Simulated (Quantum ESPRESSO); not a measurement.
# Rh (Fm-3m) in Quantum ESPRESSO: equation of state

Aim: energy against volume of Rh in PBEsol, for its equilibrium volume and stiffness.

All numbers are computed with Quantum ESPRESSO 7.5; they aren't measurements. Logs are shortened: lines on timing, memory, paths and dates and some standing lists are left out, and cuts for length are marked.

**What was measured.**

“Thermal equation of state of rhodium characterized by XRD in a resistively heated diamond anvil cell”, 2024, pmc:11535440 quotes, for a bulk crystal of Rh: bulk modulus 264 ± 1 GPa.

The runs below are set against these values where they give the same quantity.

## Step 1: The crystal as given

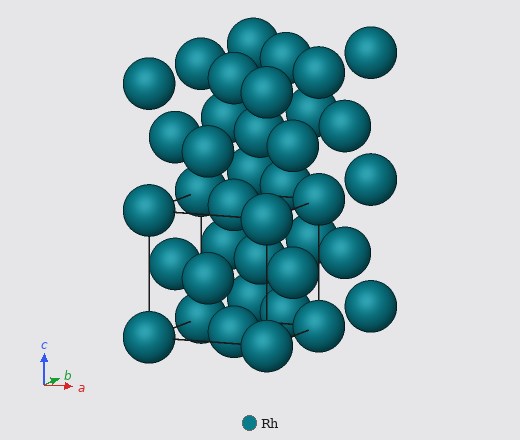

The structure, seen slightly off an axis (rhodium blue).

## Step 2: Single point, PBEsol, 12.85 Å³/atom

The input, pw.in:

```
&CONTROL
  calculation = 'scf'
  prefix = 'pwscf'
  outdir = './tmp'
  pseudo_dir = './pseudo'
  tprnfor = .true.
  tstress = .true.
  disk_io = 'nowf'
/
&SYSTEM
  ibrav = 0
  nat = 1
  ntyp = 1
  ecutwfc = 45
  ecutrho = 360
  nbnd = 13
  occupations = 'smearing'
  smearing = 'fd'
  degauss = 0.00367493
/
&ELECTRONS
  conv_thr = 2d-10
  electron_maxstep = 120
  mixing_beta = 0.5
/
ATOMIC_SPECIES
Rh   102.9055 rh_pbesol_v1.4.uspp.F.UPF
CELL_PARAMETERS angstrom
   0.0000000000    1.8591074964    1.8591074964
   1.8591074964    0.0000000000    1.8591074964
   1.8591074964    1.8591074964    0.0000000000
ATOMIC_POSITIONS crystal
Rh     0.0000000000    0.0000000000    0.0000000000
K_POINTS automatic
12 12 12 0 0 0
```

Potentials or basis: GBRV 1.5 PBEsol.

The run is started by

```console
$ OMP_NUM_THREADS=1 mpirun -n 2 pw.x -nk 2 -in pw.in > pw.out
```

pw.out:

```text
This program is part of the open-source Quantum ESPRESSO suite
     for quantum simulation of materials; please cite
[... 6 lines left out ...]
     using ibrav=0 with symmetry is DISCOURAGED, use correct ibrav instead

     K-points division:     npool     =       2
     Subspace diagonalization in iterative solution of the eigenvalue problem:
     a serial algorithm will be used

     G-vector sticks info
     --------------------
     sticks:   dense  smooth     PW     G-vecs:    dense   smooth      PW
     Sum         595     313    109                 9841     3527     725

     Using Slab Decomposition

     bravais-lattice index     =            0
     lattice parameter (alat)  =       4.9684  a.u.
     unit-cell volume          =      86.7242 (a.u.)^3
     number of atoms/cell      =            1
     number of atomic types    =            1
     number of electrons       =        15.00
     number of Kohn-Sham states=           13
     kinetic-energy cutoff     =      45.0000  Ry
     charge density cutoff     =     360.0000  Ry
     scf convergence threshold =      2.0E-10
     mixing beta               =       0.5000
     number of iterations used =            8  plain     mixing
     Exchange-correlation= SLA  PW   PSX  PSC
                           (   1   4  10   8   0   0   0)

     celldm(1)=   4.968421  celldm(2)=   0.000000  celldm(3)=   0.000000
     celldm(4)=   0.000000  celldm(5)=   0.000000  celldm(6)=   0.000000

     crystal axes: (cart. coord. in units of alat)
               a(1) = (   0.000000   0.707107   0.707107 )
               a(2) = (   0.707107   0.000000   0.707107 )
               a(3) = (   0.707107   0.707107   0.000000 )

     reciprocal axes: (cart. coord. in units 2 pi/alat)
               b(1) = ( -0.707107  0.707107  0.707107 )
               b(2) = (  0.707107 -0.707107  0.707107 )
               b(3) = (  0.707107  0.707107 -0.707107 )

     PseudoPot. # 1 for Rh read from file:
     rh_pbesol_v1.4.uspp.F.UPF
     Pseudo is Ultrasoft + core correction, Zval = 15.0
     Generated by new atomic code, or converted to UPF format
     Using radial grid of  969 points,  7 beta functions with:
                l(1) =   0
                l(2) =   0
                l(3) =   1
                l(4) =   1
                l(5) =   2
                l(6) =   2
                l(7) =   2
     Q(r) pseudized with  8 coefficients,  rinner =    1.200   1.200   1.200
                                                       1.200   1.200

     atomic species   valence    mass     pseudopotential
     Rh               15.00   102.90550     Rh( 1.00)

     48 Sym. Ops., with inversion, found

   Cartesian axes

     site n.     atom                  positions (alat units)
         1        Rh     tau(   1) = (   0.0000000   0.0000000   0.0000000  )

     number of k points=    72  Fermi-Dirac smearing, width (Ry)=  0.0037
                       cart. coord. in units 2pi/alat
        k(    1) = (   0.0000000   0.0000000   0.0000000), wk =   0.0011574
        k(    2) = (   0.0589256   0.0589256  -0.0589256), wk =   0.0092593
        k(    3) = (   0.1178511   0.1178511  -0.1178511), wk =   0.0092593
        k(    4) = (   0.1767767   0.1767767  -0.1767767), wk =   0.0092593
        k(    5) = (   0.2357023   0.2357023  -0.2357023), wk =   0.0092593
        k(    6) = (   0.2946278   0.2946278  -0.2946278), wk =   0.0092593
[... 64 lines left out ...]
        k(   71) = (  -0.7071068   0.2357023   0.0000000), wk =   0.0138889
        k(   72) = (  -0.7071068   0.3535534   0.0000000), wk =   0.0069444

     Dense  grid:     9841 G-vectors     FFT dimensions: (  30,  30,  30)

     Smooth grid:     3527 G-vectors     FFT dimensions: (  24,  24,  24)

     Initial potential from superposition of free atoms

     starting charge      14.4999, renormalised to      15.0000

     negative rho (up, down):  5.512E-02 0.000E+00
     Starting wfcs are   12 randomized atomic wfcs +    1 random wfcs

     Self-consistent Calculation

     iteration #  1     ecut=    45.00 Ry     beta= 0.50
     Davidson diagonalization with overlap
     ethr =  1.00E-02,  avg # of iterations =  4.2

     negative rho (up, down):  5.712E-02 0.000E+00

     total energy              =    -171.01885062 Ry
     estimated scf accuracy    <       0.52073689 Ry

     iteration #  2     ecut=    45.00 Ry     beta= 0.50
     Davidson diagonalization with overlap
     ethr =  3.47E-03,  avg # of iterations =  2.0
[... 51 lines left out ...]
     iteration #  8     ecut=    45.00 Ry     beta= 0.50
     Davidson diagonalization with overlap
     ethr =  1.55E-12,  avg # of iterations =  2.3

     negative rho (up, down):  5.742E-02 0.000E+00

     End of self-consistent calculation

          k = 0.0000 0.0000 0.0000 (   459 PWs)   bands (ev):

   -23.2853 -23.2853 -23.2853  14.5990  19.7294  19.7294  19.7294  22.0783
    22.0783  39.6988  45.5628  45.5628  45.5628

          k = 0.0589 0.0589-0.0589 (   441 PWs)   bands (ev):

   -23.3502 -23.2939 -23.2939  14.8954  19.5966  19.8472  19.8472  22.0130
    22.0130  40.1333  44.0138  45.9938  45.9938
[... 298 lines left out ...]
   -24.0687 -23.7194 -23.6026  16.8209  17.3022  21.4359  22.8537  24.0796
    29.3029  34.7733  36.6341  37.9227  47.1708

          k =-0.0000-0.4714 0.5893 (   441 PWs)   bands (ev):

   -23.9956 -23.8269 -23.5737  17.1868  17.9439  20.5080  22.2624  23.8137
    31.6969  32.5010  35.8995  39.2672  46.5014

          k =-0.7071 0.1179-0.0000 (   446 PWs)   bands (ev):

   -24.1233 -23.6605 -23.6264  16.4287  16.8231  22.7141  23.3854  24.2899
    28.2378  35.9166  36.6144  36.8420  47.6814

          k =-0.2357-0.4714 0.7071 (   443 PWs)   bands (ev):

   -23.9793 -23.6645 -23.4935  18.0054  18.0592  19.4193  22.2018  22.7036
    26.6751  37.2620  37.9845  41.0061  47.7682

          k =-0.1768-0.4125 0.6482 (   441 PWs)   bands (ev):
[... 26 lines left out ...]
   -24.0275 -23.7604 -23.6319  17.1188  17.6349  20.6741  22.4175  24.2919
    30.8138  35.3355  35.3398  36.5959  48.5106

          k =-0.7071 0.3536 0.0000 (   444 PWs)   bands (ev):

   -23.8950 -23.8950 -23.6347  17.5754  18.9410  18.9410  21.8185  24.2929
    33.2967  33.2967  35.1153  36.4895  50.2964

     the Fermi energy is    23.2043 ev

!    total energy              =    -171.15846676 Ry
     estimated scf accuracy    <          6.2E-12 Ry
     smearing contrib. (-TS)   =      -0.00053369 Ry
     internal energy E=F+TS    =    -171.15793307 Ry

     The total energy is F=E-TS. E is the sum of the following terms:
     one-electron contribution =     -17.91884093 Ry
     hartree contribution      =      23.43072089 Ry
     xc contribution           =     -29.85312300 Ry
     ewald contribution        =    -146.81669003 Ry

     convergence has been achieved in   8 iterations

     negative rho (up, down):  5.742E-02 0.000E+00

     Forces acting on atoms (cartesian axes, Ry/au):

     atom    1 type  1   force =     0.00000000    0.00000000    0.00000000

     Total force =     0.000000     Total SCF correction =     0.000000

     Computing stress (Cartesian axis) and pressure

     negative rho (up, down):  5.742E-02 0.000E+00
          total   stress  (Ry/bohr**3)                   (kbar)     P=      174.15
   0.00118382   0.00000000   0.00000000          174.15        0.00        0.00
   0.00000000   0.00118382   0.00000000            0.00      174.15        0.00
   0.00000000   0.00000000   0.00118382            0.00        0.00      174.15

=------------------------------------------------------------------------------=
   JOB DONE.
=------------------------------------------------------------------------------=
```

It took 4 s on 2 MPI ranks of Arm Neoverse V2, shared host; peak memory 0.14 GiB.

What came out:

```yaml
Free_energy: -2328.7296 eV
Pressure: 17.4 GPa
Band_gap_on_the_k_mesh: none (metal or under the smearing width)
```

## Step 3: Single point, PBEsol, 13.12 Å³/atom

pw.in, as its differences from that of step 2:

```diff
@@ -28,5 +28,5 @@
 CELL_PARAMETERS angstrom
-   0.0000000000    1.8591074964    1.8591074964
-   1.8591074964    0.0000000000    1.8591074964
-   1.8591074964    1.8591074964    0.0000000000
+   0.0000000000    1.8722002341    1.8722002341
+   1.8722002341    0.0000000000    1.8722002341
+   1.8722002341    1.8722002341    0.0000000000
 ATOMIC_POSITIONS crystal
```

Potentials or basis: GBRV 1.5 PBEsol.

The run is started by

```console
$ OMP_NUM_THREADS=1 mpirun -n 2 pw.x -nk 2 -in pw.in > pw.out
```

It took 3.7 s on 2 MPI ranks of Arm Neoverse V2, shared host; peak memory 0.14 GiB.

The run converged. Its results:

- Free energy: -2328.7527 eV
- Pressure: 9.7 GPa
- Band gap on the k mesh: none (metal or under the smearing width)

## Step 4: Single point, PBEsol, 13.40 Å³/atom

pw.in, as its differences from that of step 3:

```diff
@@ -28,5 +28,5 @@
 CELL_PARAMETERS angstrom
-   0.0000000000    1.8722002341    1.8722002341
-   1.8722002341    0.0000000000    1.8722002341
-   1.8722002341    1.8722002341    0.0000000000
+   0.0000000000    1.8851123679    1.8851123679
+   1.8851123679    0.0000000000    1.8851123679
+   1.8851123679    1.8851123679    0.0000000000
 ATOMIC_POSITIONS crystal
```

The run is started by

```console
$ OMP_NUM_THREADS=1 mpirun -n 2 pw.x -nk 2 -in pw.in > pw.out
```

Wall time 3.7 s (2 MPI ranks of Arm Neoverse V2, shared host); peak memory 0.14 GiB.

The run converged. Its results:

```yaml
Free_energy: -2328.7635 eV
Pressure: 3.0 GPa
Band_gap_on_the_k_mesh: none (metal or under the smearing width)
```

## Step 5: Single point, PBEsol, 13.67 Å³/atom

pw.in, as its differences from that of step 4:

```diff
@@ -28,5 +28,5 @@
 CELL_PARAMETERS angstrom
-   0.0000000000    1.8851123679    1.8851123679
-   1.8851123679    0.0000000000    1.8851123679
-   1.8851123679    1.8851123679    0.0000000000
+   0.0000000000    1.8978500000    1.8978500000
+   1.8978500000    0.0000000000    1.8978500000
+   1.8978500000    1.8978500000    0.0000000000
 ATOMIC_POSITIONS crystal
```

The run is started by

```console
$ OMP_NUM_THREADS=1 mpirun -n 2 pw.x -nk 2 -in pw.in > pw.out
```

Run time: 3.7 s. Hardware: 2 MPI ranks of Arm Neoverse V2, shared host; peak memory 0.14 GiB.

The run converged. Its results:

* Free energy: -2328.7634 eV
* Pressure: -3.0 GPa
* Band gap on the k mesh: none (metal or under the smearing width)

## Step 6: Single point, PBEsol, 13.94 Å³/atom

pw.in, as its differences from that of step 5:

```diff
@@ -28,5 +28,5 @@
 CELL_PARAMETERS angstrom
-   0.0000000000    1.8978500000    1.8978500000
-   1.8978500000    0.0000000000    1.8978500000
-   1.8978500000    1.8978500000    0.0000000000
+   0.0000000000    1.9104189093    1.9104189093
+   1.9104189093    0.0000000000    1.9104189093
+   1.9104189093    1.9104189093    0.0000000000
 ATOMIC_POSITIONS crystal
```

Potentials or basis: GBRV 1.5 PBEsol.

The run is started by

```console
$ OMP_NUM_THREADS=1 mpirun -n 2 pw.x -nk 2 -in pw.in > pw.out
```

It took 3.7 s on 2 MPI ranks of Arm Neoverse V2, shared host; peak memory 0.14 GiB.

It converged, with:

```yaml
Free_energy: -2328.7536 eV
Pressure: -8.3 GPa
Band_gap_on_the_k_mesh: none (metal or under the smearing width)
```

## Step 7: Single point, PBEsol, 14.22 Å³/atom

pw.in, as its differences from that of step 6:

```diff
@@ -28,5 +28,5 @@
 CELL_PARAMETERS angstrom
-   0.0000000000    1.9104189093    1.9104189093
-   1.9104189093    0.0000000000    1.9104189093
-   1.9104189093    1.9104189093    0.0000000000
+   0.0000000000    1.9228245745    1.9228245745
+   1.9228245745    0.0000000000    1.9228245745
+   1.9228245745    1.9228245745    0.0000000000
 ATOMIC_POSITIONS crystal
```

The run is started by

```console
$ OMP_NUM_THREADS=1 mpirun -n 2 pw.x -nk 2 -in pw.in > pw.out
```

Run time: 3.8 s. Hardware: 2 MPI ranks of Arm Neoverse V2, shared host; peak memory 0.14 GiB.

The run converged. Its results:

```yaml
Free_energy: -2328.7354 eV
Pressure: -13.0 GPa
Band_gap_on_the_k_mesh: none (metal or under the smearing width)
```

(Continued in part 2 of 2.)
